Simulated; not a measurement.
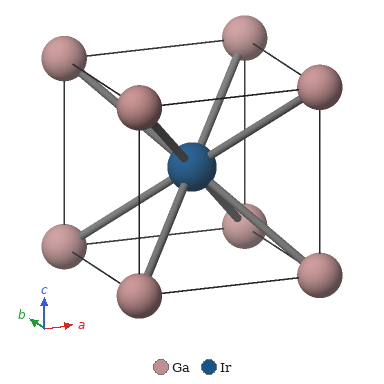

System: GaIr, space group Pm-3m (No. 221). The picture shows the conventional cell.

Input file:
```
crystal:
  lattice:
    - [3.0571493498, 0.0, 0.0]
    - [0.0, 3.0571493498, 0.0]
    - [0.0, 0.0, 3.0571493498]
  atoms:
    - { symbol: Ga, position: [0.0, 0.0, 0.0] }
    - { symbol: Ir, position: [0.5, 0.5, 0.5] }
basis:
  ecutwfc: 420
  ecutrho_ratio: 4
kpoints:
  mp_grid: { grid: [12, 12, 12] }
hamiltonian:
  xc: pbe
scf:
  occupations: { method: methfessel_paxton, width: 0.2 }
output: {}
phonons:
  supercell: [2, 2, 2]
  qpath:
    path:
      - [[0.0, 0.0, 0.0], [0.0, 0.5, 0.0], [0.5, 0.5, 0.0], [0.0, 0.0, 0.0], [0.5, 0.5, 0.5], [0.0, 0.5, 0.0]]
      - [[0.5, 0.5, 0.5], [0.5, 0.5, 0.0]]
    npoints: 6
  electrical_resistivity: { mesh: [24, 24, 24], temperatures: [50, 100, 200, 300, 500] }
  superconductivity: { mesh: [24, 24, 24], eliashberg_equations: false }
```

Command:
```bash
dft run input.yaml --threads 8 --pin off --max-ram 15360MiB --backend cpu --events-out ev --progress --plain --runs-dir out
```

Calculation: plane-wave density functional theory, PAW datasets, Methfessel-Paxton smearing 0.2 eV: resistivity and Hall coefficient from the Boltzmann equation with scattering by harmonic phonons alone, displaced supercell. Level: PBE, no spin polarisation.

- PAW set: soft_2
- wave cutoff: 420 eV
- k mesh: 12×12×12
- supercell: (2, 2, 2)
- fine mesh: 24×24×24

The resistivity zz equals the resistivity xx.

Describe the result: the resistivity xx against temperature. The temperature takes the values 50, 100, 200, 300, 500 K.

The resistivity xx rises from 0.9 μΩ·cm at temperature 50 K to 18.4 μΩ·cm at 500 K. The transport lambda xx is 0.2. The transport lambda zz is 0.2. The plasma energy xx is 4.67 eV.

```csv
temperature (K),resistivity xx (μΩ·cm)
50,0.9
100,3.0
200,7.0
300,10.9
500,18.4
```

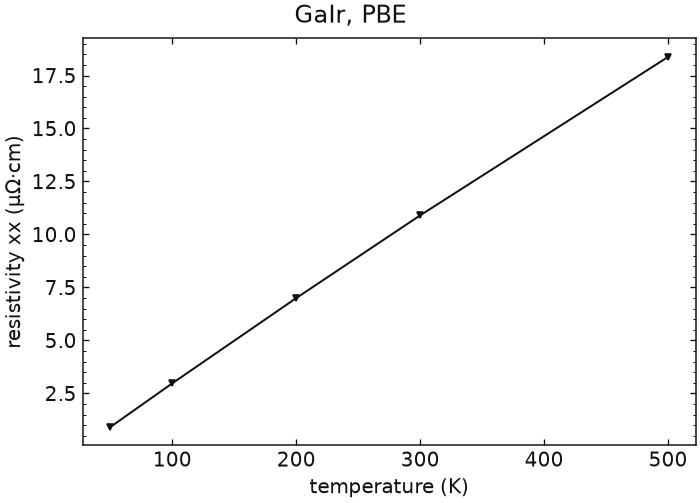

Keep in mind: no spin-orbit coupling, which matters for these elements; not converged in the fine mesh; small supercell, couplings not converged in it.

Run time: the PBE phonon run behind this took 30 s of wall time on 8 threads of Intel Xeon 6975P-C (Granite Rapids), with a peak memory of 2.7 GiB. The host was shared, and the program was a development build.
